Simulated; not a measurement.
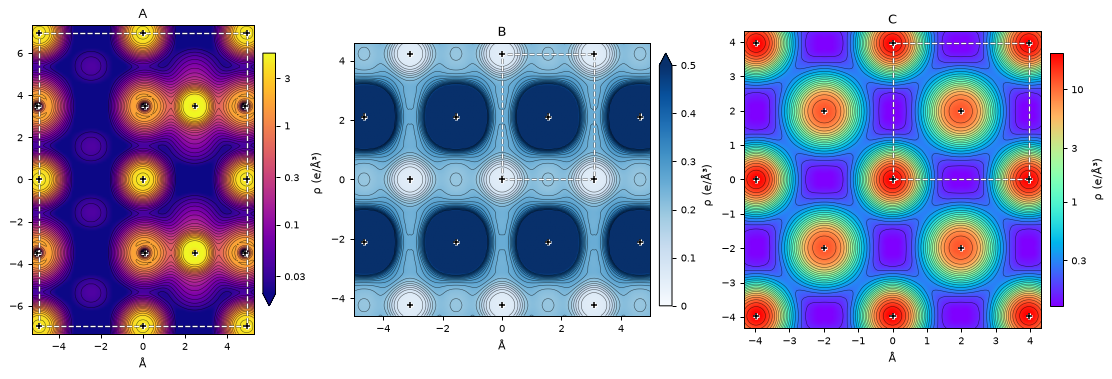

The valence electron density of 3 systems, each on a plane through atoms (crosses mark nuclei in the plane).

These are results of DFT r2SCAN, scalar-relativistic, plane waves, PAW, not measurements.

System 1: K₂WCl₆, the (110) plane of the conventional cell. Space group Fm-3m; a structure from a database of computed crystals, not necessarily the ambient phase; started from the database_225 prototype, which need not be the ambient phase; spin-polarised.

System 2: AgPt₃, the (100) plane of the conventional cell. Space group Pm-3m; computed without spin polarisation.

```cif
data_structure
_symmetry_space_group_name_H-M 'P 1'
_symmetry_Int_Tables_number 1
_cell_length_a 3.9687
_cell_length_b 3.9687
_cell_length_c 3.9687
_cell_angle_alpha 90.000
_cell_angle_beta 90.000
_cell_angle_gamma 90.000
_cell_volume 62.51
loop_
_atom_site_label
_atom_site_type_symbol
_atom_site_fract_x
_atom_site_fract_y
_atom_site_fract_z
_atom_site_occupancy
Ag1 Ag 0.00000 0.00000 0.00000 1
Pt1 Pt 0.00000 0.50000 0.50000 1
Pt2 Pt 0.50000 0.00000 0.50000 1
Pt3 Pt 0.50000 0.50000 0.00000 1
```

System 3: AlRu, the (110) plane of the conventional cell. Space group P4/mmm; changed on purpose from its base cell (strain +0.0350 x Voigt [0, 0, 1, 0, 0, 0], atoms carried along); computed pressure about −9 GPa in this cell; computed without spin polarisation.

```
CELL_PARAMETERS angstrom
2.99160 0.00000 0.00000
0.00000 2.99160 0.00000
0.00000 0.00000 3.09631
ATOMIC_POSITIONS crystal
Al 0.00000 0.00000 0.00000
Ru 0.50000 0.50000 0.50000
```

Q: Which map belongs to which system?

A: Panel A is system 1, K₂WCl₆: the plane holds K, W and Cl. W–Cl (2.38 Å): ρ at the midpoint is about 0.6 e/Å³. Panel B is system 3, AlRu: the plane holds Al and Ru. Al–Ru (2.62 Å): the density is about 0.34 e/Å³ at the midpoint. Panel C is system 2, AgPt₃: the plane holds Ag and Pt. Ag–Pt (2.81 Å): ρ at the midpoint is about 0.29 e/Å³.

Wall time of the runs: r2SCAN single point (2 runs, 2 to 4 atoms), 19 to 75 s each; r2SCAN cell relaxation (9 atoms), 9.7 min. They ran on one thread of Arm Neoverse V1 or Arm Neoverse V2. Launch command: `dft run input.yaml --threads 1 --pin off --max-ram 2560MiB --backend cpu --events-out ev --progress --plain --runs-dir out`. The times give a sense of scale, and aren't a controlled comparison. The hosts were shared, and the program was a development build.
